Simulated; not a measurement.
**Geometry relaxation, with input and output: CdSe**

- system: CdSe (P6₃mc, 4 atoms in the cell)
- method: DFT PBE, scalar-relativistic, plane waves, PAW, no spin polarisation

The structure derives from an entry of the Crystallography Open Database. It belongs to a series of runs on one base structure; here: volume × 1.040. Figures and captions count atoms from 1; the log counts them from 0 in places.

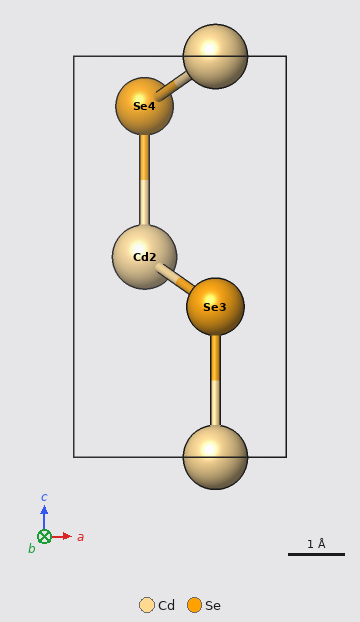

*The input geometry (ball-and-stick view of the cell of the calculation, along the b axis; atoms are numbered from 1 in the order of the input). An atom can appear more than once, as a periodic image.*

Near neighbours in the periodic cell (some may lie outside the picture): Cd has 4 Se at 2.72 Å; Se has 4 Cd at 2.72 Å.

Input
```yaml
crystal:
  lattice:
    - [4.4410316438, 0.0, 0.0]
    - [-2.2205158219, 3.8460462226, 0.0]
    - [0.0, 0.0, 7.2485665636]
  atoms:
    - { symbol: Cd, position: [0.6666666667, 0.3333333333, -0.0003929495] }
    - { symbol: Cd, position: [0.3333333333, 0.6666666667, 0.4996070505] }
    - { symbol: Se, position: [0.6666666667, 0.3333333333, 0.3753929495] }
    - { symbol: Se, position: [0.3333333333, 0.6666666667, 0.8753929495] }
basis:
  ecutwfc: 420
  ecutrho_ratio: 4
kpoints:
  mp_grid: { grid: [10, 10, 6] }
hamiltonian:
  xc: pbe
scf:
  occupations: { method: gaussian, width: 0.05 }
output:
  forces: true
  stress: true
  eigenvalues: true
  write_density: true
  write_potential: true
  elf: true
  volumetric_format: npy
relax:
  f_tol: 0.01
  max_steps: 40
  cell: { stress_tol: 0.1, fix: [volume] }
```

Machine: 4 threads of Arm Neoverse V2, 24 GiB of memory available, shared host.

Launched with:
```bash
dft run input.yaml --threads 4 --pin off --max-ram 7168MiB --backend cpu --events-out ev --progress --plain --runs-dir out
```

Log
```
Engine: dft, aarch64-unknown-linux-gnu
Pseudopotentials: kind: paw
Pseudopotential: Cd, paw, valence charge 20, recommended cutoff 420 eV (normal), Cd.paw
Pseudopotential: Se, paw, valence charge 16, recommended cutoff 420 eV (normal), Se.paw
Functional definition: PBE
  parameter kappa = 0.804
  parameter beta = 0.06672455060314922
  exchange = pbe_x(kappa = kappa, mu = beta*pi^2/3)
  correlation = pbe_c(beta = beta)
Crystal: 4 atoms, lattice volume = 123.809 Å³
Basis set: ecut = 420 eV, 2431 PW (Γ), exchange–correlation on 60×60×100 points (8 copies of the dense FFT grid, shifted against one another)
Bands: 44, of which v1, the nominal top of the filled ones, is band 36 counted from 1 (35 counted from 0)
Symmetry: 12 space group operations
Space group: P63mc (ITA 186), of the structure as read, at distance tolerance 5.0e-5 Å
k-points: 56 of 600 (time reversal used)
Non-local potential: Cd, projectors of the file, l = 0: 3, l = 1: 2, l = 2: 2, l = 3: 1
Non-local potential: Se, projectors of the file, l = 0: 2, l = 1: 2, l = 2: 3, l = 3: 1
PAW form: soft (Blöchl's): semilocal exchange-correlation on the pseudo side does not see the compensation charge
PAW one-centre angular grid: Cd, 590 points (default); XC on 64 Gauss nodes
PAW one-centre angular grid: Se, 590 points (default); XC on 64 Gauss nodes
Initial density: superposition of atomic densities (neutral atoms: chi_scale 0, normalization atom), corrected by the library's trained network
Initial wavefunctions: pseudopotential atomic-orbital guess
Functional: x = pbe(κ = 0.804, μ = 0.2195149727645171), c = pbe(β = 0.06672455060314922)
SCF iter   1: F=—  HF=-27449.563920 eV  |F-HF|=—  |Δ(HF+E_count)|=         —  Δρ=1.13e-3  dr2=3.26e-3  ethr=1.77e-3  ⟨swp⟩=6.3  Hψ=9013  notcnv=0  defer=44
preconditioner: auto → Resta (q_TF=auto, 2.493 Å⁻¹)  ε∞=3.9  [insulator: Δε(μ)=0.436 eV  Ē_g=11.741 eV  σ=0.050 eV  W_gap=1.00  n_scr=34 (ndim 8)  ℏωp=20.0 eV  f_vac=0.229  D(μ)=0.00/eV (n_scr^D=0)  ε∞_Penn≈3.9]
SCF iter   2: F=—  HF=-27449.564451 eV  |F-HF|=—  |Δ(HF+E_count)|=   5.30e-4  Δρ=5.86e-4  dr2=8.39e-4  ethr=4.53e-6  ⟨swp⟩=2.0  Hψ=3919  notcnv=0  defer=71
SCF iter   3: F=—  HF=-27449.564479 eV  |F-HF|=—  |Δ(HF+E_count)|=   2.79e-5  Δρ=1.93e-4  dr2=4.29e-5  ethr=1.16e-6  ⟨swp⟩=2.0  Hψ=3604  notcnv=0  defer=71
SCF iter   4: F=—  HF=-27449.564534 eV  |F-HF|=—  |Δ(HF+E_count)|=   5.51e-5  Δρ=1.05e-4  dr2=1.68e-5  ethr=5.96e-8  ⟨swp⟩=2.0  Hψ=3860  notcnv=0  defer=71
SCF iter   5: F=—  HF=-27449.564564 eV  |F-HF|=—  |Δ(HF+E_count)|=   3.07e-5  Δρ=4.68e-5  dr2=3.70e-6  ethr=2.34e-8  ⟨swp⟩=2.0  Hψ=3302  notcnv=0  defer=71
SCF iter   6: F=—  HF=-27449.564565 eV  |F-HF|=—  |Δ(HF+E_count)|=   7.77e-7  Δρ=1.04e-5  dr2=1.43e-7  ethr=5.14e-9  ⟨swp⟩=2.0  Hψ=3302  notcnv=0  defer=71
SCF iter   7: F=-27449.564565 eV  HF=-27449.564565 eV  |F-HF|=1.30e-8  |Δ(HF+E_count)|=   3.76e-7  Δρ=1.68e-6  dr2=5.22e-9  ethr=1.39e-10  ⟨swp⟩=12.5  Hψ=16493  notcnv=0
SCF 1 converged in 7 iterations: F = -27449.564565 eV  dr2 = 5.22e-9
  greatest PAW one-centre occupation: 1.000 electrons in one spin orbital (limit 2), on the Cd atom at site 1 (counted from 0), in its partial waves of l = 0
relax step   1: F+E_penalty+E_count = -27449.56456542 eV  Δ(F+E_penalty+E_count) = +0.000e0 eV  max|allowed force component| = 2.605e-3 eV/Å  Δτ_max = 0.0000 Å  P = -1.602 GPa  Ω = 123.809 Å³  fix = [volume]  reactions: volume -1.602 GPa  (7 SCF iters, dr2 threshold 1.00e-7 eV, accepted)
Initial density: handed on by an earlier stage of this run
Initial wavefunctions: pseudopotential atomic-orbital guess (no wavefunctions were taken with the density)
iter 1 solved again at ethr=9.79e-8 eV; its pass at ethr=3.10e-3 eV (dr2=7.05e-5 eV) is discarded
SCF iter   1: F=—  HF=-27449.564547 eV  |F-HF|=—  |Δ(HF+E_count)|=         —  Δρ=1.86e-6  dr2=5.72e-9  ethr=9.79e-8  ⟨swp⟩=3.0  Hψ=15344  notcnv=0
eigensolver tolerance schedule: the retry pair's looser diagonalisation over-reported the residual by 12326.53 of it (diagonalisation noise at 0.64 of the residual, at the tolerance the schedule requests for it); recorded, not acted on — ethr = c·dr2/N_el stays at c = 1.0e-1
preconditioner: auto → Resta (q_TF=auto, 2.493 Å⁻¹)  ε∞=3.9  [insulator: Δε(μ)=0.457 eV  Ē_g=11.736 eV  σ=0.050 eV  W_gap=1.00  n_scr=34 (ndim 8)  ℏωp=20.0 eV  f_vac=0.227  D(μ)=0.00/eV (n_scr^D=0)  ε∞_Penn≈3.9]
SCF iter   2: F=—  HF=-27449.564565 eV  |F-HF|=—  |Δ(HF+E_count)|=   1.82e-5  Δρ=1.18e-6  dr2=2.56e-9  ethr=7.95e-12  ⟨swp⟩=2.7  Hψ=4843  notcnv=0
SCF iter   3: F=—  HF=-27449.564565 eV  |F-HF|=—  |Δ(HF+E_count)|=   7.28e-9  Δρ=5.67e-7  dr2=6.33e-10  ethr=3.56e-12  ⟨swp⟩=2.0  Hψ=3365  notcnv=0
SCF iter   4: F=-27449.564565 eV  HF=-27449.564565 eV  |F-HF|=1.16e-10  |Δ(HF+E_count)|=   1.76e-9  Δρ=3.64e-7  dr2=5.98e-11  ethr=1.00e-12  ⟨swp⟩=4.1  Hψ=12288  notcnv=0
SCF 2 converged in 4 iterations: F = -27449.564565 eV  dr2 = 5.98e-11
  greatest PAW one-centre occupation: 1.000 electrons in one spin orbital (limit 2), on the Cd atom at site 0 (counted from 0), in its partial waves of l = 0
relax step   2: F+E_penalty+E_count = -27449.56456542 eV  Δ(F+E_penalty+E_count) = -2.910e-9 eV  max|allowed force component| = 2.613e-3 eV/Å  Δτ_max = 0.0000 Å  P = -1.602 GPa  Ω = 123.809 Å³  fix = [volume]  reactions: volume -1.602 GPa  stress off target by 3.13e-3 GPa on what of the cell is left free  SCF on the basis re-selected at this cell (its energy is not comparable with the rows above)  (4 SCF iters)
```

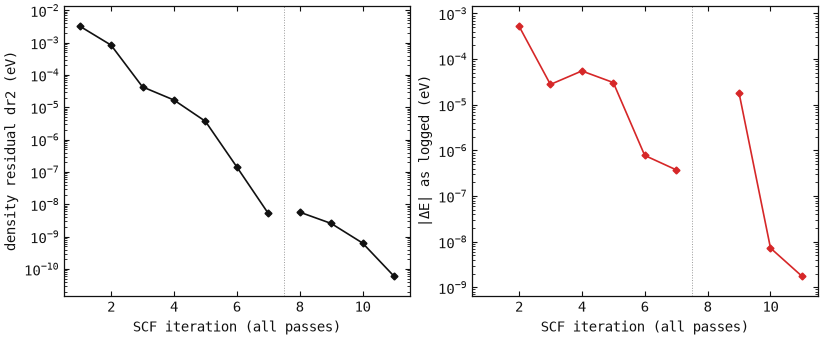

*Convergence of the self-consistent field: density residual dr2 and size of the energy change against the SCF iteration. The dotted lines part the SCF passes of the relaxation: geometry steps, rejected trials and re-solves on a re-selected basis.*

The passes take 7 and 4 iterations.

```
basis re-selected at this cell: Δ(F+E_penalty+E_count) = -2.910e-9 eV, ΔP = +0.000 GPa vs the last step (what re-selecting the basis moved, of the pressure what is left beyond the Pulay correction that the steps carried, after the strain that the cell walked since its last selection, with what the two solves' SCF thresholds leave and, on support functions, any second-order correction that the steps lacked; it is no measure of the basis error at this ecutwfc). This SCF's stress stands 3.13e-3 GPa from its target on what of the cell is left free (relax.cell.stress_tol is 1.00e-1 GPa) and its largest allowed force component is 2.61e-3 eV/Å (relax.f_tol is 1.00e-2 eV/Å): within both
SCF converged after 4 iterations
Free energy (F): -27449.564565 eV
Harris-Foulkes:  -27449.564565 eV  (|F-HF|=1.16e-10)
Internal energy: -27449.564565 eV  (E = F + TS)
E sigma→0 (E₀):  -27449.564565 eV
Fermi energy:    6.405869 eV
--- Per-component energies (eV) ---
  E_band       = -1859.246247
  E_kinetic    = 1243.980211
  E_local      = -13216.353062  (includes V_loc(G=0)·N_el)
  E_nonlocal   = -1124.002500
  E_hartree    = 6259.249657
  E_xc         = -560.123756
  E_vxc        = -637.159379  (∫ρ·V_xc dr)
  E_paw        = -11990.243654  (= ΣΔE_a)
  E_vpaw       = -644.209900  (= ΣTr[D̂ρ^β])
  E_aug_tail   = -0.001197  (compensation charges beyond the density's cutoff)
  E_ewald      = -8062.070265
  E_smearing   = -0.000000  (= −TS)
  E_closure    = 0.000000  (closes the sum)
  Σ components = -27449.564565   (vs F -27449.564565, Δ=0.00e0)
--- Forces (eV/Å), atoms counted from 1 ---
  atom   1  Cd     0.00000000     0.00000000    -0.00261146
  atom   2  Cd     0.00000000    -0.00000000    -0.00261146
  atom   3  Se    -0.00000000     0.00000000     0.00261508
  atom   4  Se     0.00000000    -0.00000000     0.00261508
  max |Σ_I F_I| component: 7.24e-6 eV/Å
--- Stress (GPa, compression-positive) ---
       -1.603610       0.000000       0.000000
        0.000000      -1.603610      -0.000000
       -0.000000      -0.000000      -1.598919
  P = ⅓ Tr σ = -1.6020 GPa (-16.020 kbar)
--- Band table (eV; the first three rows and the last of 56) ---
  k-point 0: bands = ["-95.3045", "-95.3045", "-56.3725", "-56.3725", "-56.3725", "-56.3725", "-56.3724", "-56.3723", "-40.3029", "-40.3028", "-40.3025", "-40.3025", "-40.3025", "-40.3025", "-40.3002", "-40.3002", "-40.3002", "-40.3002", "-5.9333", "-5.6343", "-1.4762", "-1.4716", "-1.4716", "-1.4202", "-1.4202", "-1.2224", "-1.2224", "-1.1761", "-1.1761", "-0.9671", "2.3222", "5.5387", "5.5387", "6.1369", "6.1753", "6.1753", "6.6327", "8.2740", "12.0261", "12.0261", "12.2870", "13.0827", "13.0827", "13.5015"]
  k-point 1: bands = ["-95.3045", "-95.3045", "-56.3725", "-56.3725", "-56.3725", "-56.3725", "-56.3724", "-56.3723", "-40.3029", "-40.3028", "-40.3025", "-40.3025", "-40.3025", "-40.3025", "-40.3002", "-40.3002", "-40.3002", "-40.3002", "-5.9131", "-5.6540", "-1.4689", "-1.4689", "-1.4596", "-1.4245", "-1.4245", "-1.2186", "-1.2186", "-1.1785", "-1.1785", "-1.0302", "2.5149", "5.4451", "5.5783", "5.5783", "6.1292", "6.1292", "7.2907", "8.3110", "12.0480", "12.0633", "12.0633", "12.9605", "12.9605", "13.1720"]
  k-point 2: bands = ["-95.3045", "-95.3045", "-56.3725", "-56.3725", "-56.3725", "-56.3725", "-56.3724", "-56.3723", "-40.3029", "-40.3028", "-40.3025", "-40.3025", "-40.3025", "-40.3025", "-40.3002", "-40.3002", "-40.3002", "-40.3002", "-5.8580", "-5.7082", "-1.4611", "-1.4611", "-1.4355", "-1.4355", "-1.4059", "-1.2088", "-1.2088", "-1.1856", "-1.1856", "-1.1697", "3.0290", "4.5734", "5.6884", "5.6884", "6.0059", "6.0059", "7.9901", "8.3855", "11.7380", "12.1848", "12.1848", "12.4706", "12.6853", "12.6853"]
  k-point 55: bands = ["-95.3045", "-95.3045", "-56.3726", "-56.3726", "-56.3725", "-56.3725", "-56.3723", "-56.3723", "-40.3028", "-40.3028", "-40.3025", "-40.3025", "-40.3025", "-40.3025", "-40.3002", "-40.3002", "-40.3002", "-40.3002", "-5.5666", "-5.5666", "-1.3622", "-1.3622", "-1.3522", "-1.3522", "-1.2254", "-1.2254", "-1.2044", "-1.2044", "-0.8845", "-0.8845", "2.5211", "2.5211", "4.1848", "4.1848", "5.2255", "5.2255", "9.7370", "9.7370", "11.8611", "11.8611", "12.2587", "12.2587", "14.2528", "14.2528"]
--- Relaxed structure (1 steps of the walk, 1 accepted, 1 SCFs on fresh bases) ---
  F+E_penalty+E_count = -27449.56456542 eV   max|allowed force component| = 2.613e-3 eV/Å   (the final SCF, on the basis selected at the relaxed cell)
  cell:  # Å, volume = 123.8085 Å³
    - [4.441031643833853, 0.0, 0.0]
    - [-2.2205158219169263, 3.846046222570682, 0.0]
    - [0.0, 0.0, 7.2485665636]
  atoms:
    - { symbol: Cd, position: [0.6666666666666666, 0.3333333333333333, -0.0003929495] }
    - { symbol: Cd, position: [0.3333333333333333, 0.6666666666666666, 0.4996070505] }
    - { symbol: Se, position: [0.6666666666666666, 0.3333333333333333, 0.3753929495] }
    - { symbol: Se, position: [0.3333333333333333, 0.6666666666666666, 0.8753929495] }
```

Trajectory as extended XYZ (Å, eV, eV/Å), 2 frames, from step=1 to step=2
```
4
Lattice="4.4410 0.0000 0.0000 -2.2205 3.8460 0.0000 0.0000 0.0000 7.2486" Properties=species:S:1:pos:R:3:forces:R:3 step=1 energy=-27449.56457 pressure_GPa=-1.60
Cd    2.2205    1.2820   -0.0028    0.0000   0.0000  -0.0026
Cd    0.0000    2.5640    3.6214    0.0000   0.0000  -0.0026
Se    2.2205    1.2820    2.7211    0.0000   0.0000   0.0026
Se    0.0000    2.5640    6.3453    0.0000   0.0000   0.0026
4
Lattice="4.4410 0.0000 0.0000 -2.2205 3.8460 0.0000 0.0000 0.0000 7.2486" Properties=species:S:1:pos:R:3:forces:R:3 step=2 energy=-27449.56457 pressure_GPa=-1.60
Cd    2.2205    1.2820   -0.0028    0.0000   0.0000  -0.0026
Cd    0.0000    2.5640    3.6214    0.0000   0.0000  -0.0026
Se    2.2205    1.2820    2.7211    0.0000   0.0000   0.0026
Se    0.0000    2.5640    6.3453    0.0000   0.0000   0.0026
```

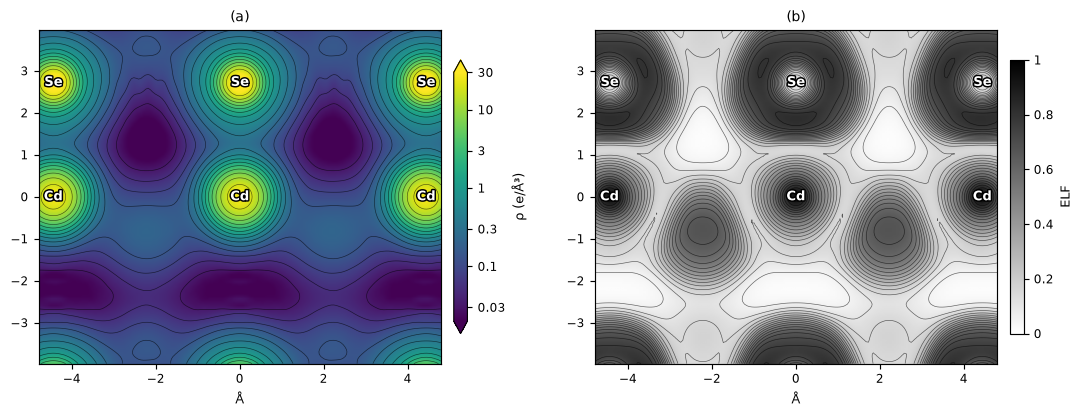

*(a) valence electron density; (b) ELF on the (100) plane of the conventional cell.*

The section cuts through Cd and Se sites. Cd–Se (2.72 Å): the density is about 0.33 e/Å³ at the midpoint; the ELF peaks at about 0.80 in the valence shell of Se, 0.9 Å from its nucleus, and drops to about 0.15 between the two atoms. Away from the nuclei the density in this plane falls to 0.01 e/Å³ at its lowest. The strong features right at Cd lie inside the PAW spheres (semicore, d or f shells) and say nothing about bonding. The fields are those of the smooth PAW valence density.

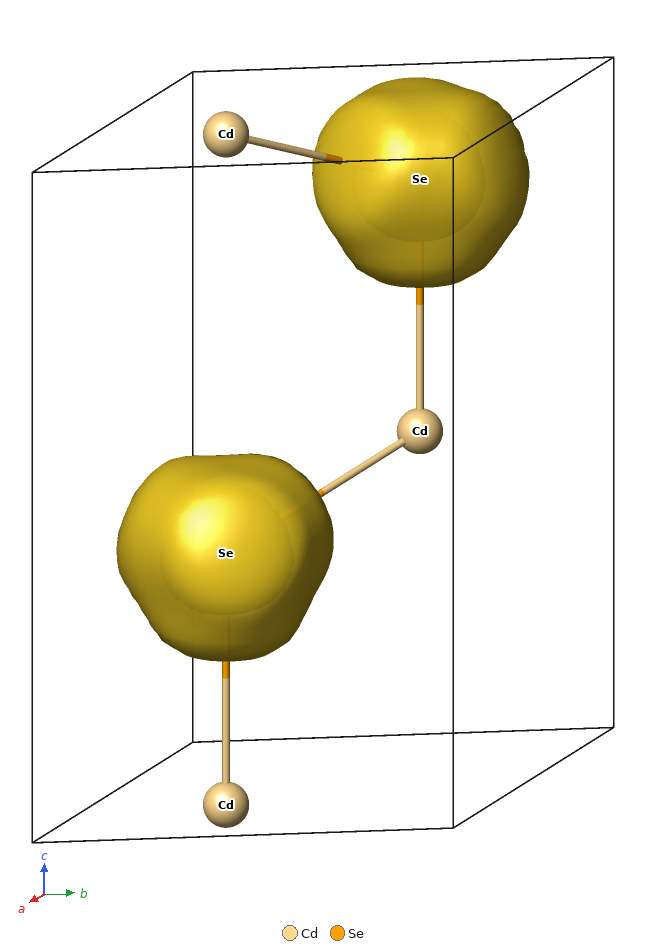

*Isosurface of the ELF at 0.75 (yellow), seen slightly off an axis. Only the valence region is drawn (cores and ρ < 0.01 e/Å³ removed). Sticks mark near contacts. The outline is the cell set on symmetry axes.*

Values along some short contacts: Cd–Se (2.72 Å): the ELF peaks at about 0.80 in the valence shell of Se, 0.8 Å from its nucleus, and drops to about 0.15 between the two atoms.

Summary

```tsv
quantity	value
outcome	converged
space group (tolerance 0.01 Å)	P6₃mc (186)
electrons treated	72
free energy	−27449.5646 eV
Fermi energy	6.406 eV
gap on the k-point mesh	0.46 eV
pressure	−1.60 GPa
final volume	123.81 Å³
largest force (length of the vector) at the end	0.003 eV/Å
final cell	a = 4.441 Å, b = 4.441 Å, c = 7.249 Å, α = 90.00°, β = 90.00°, γ = 120.00°
wall time	14 s (CPU time 54 s)
peak memory	0.56 GiB
```
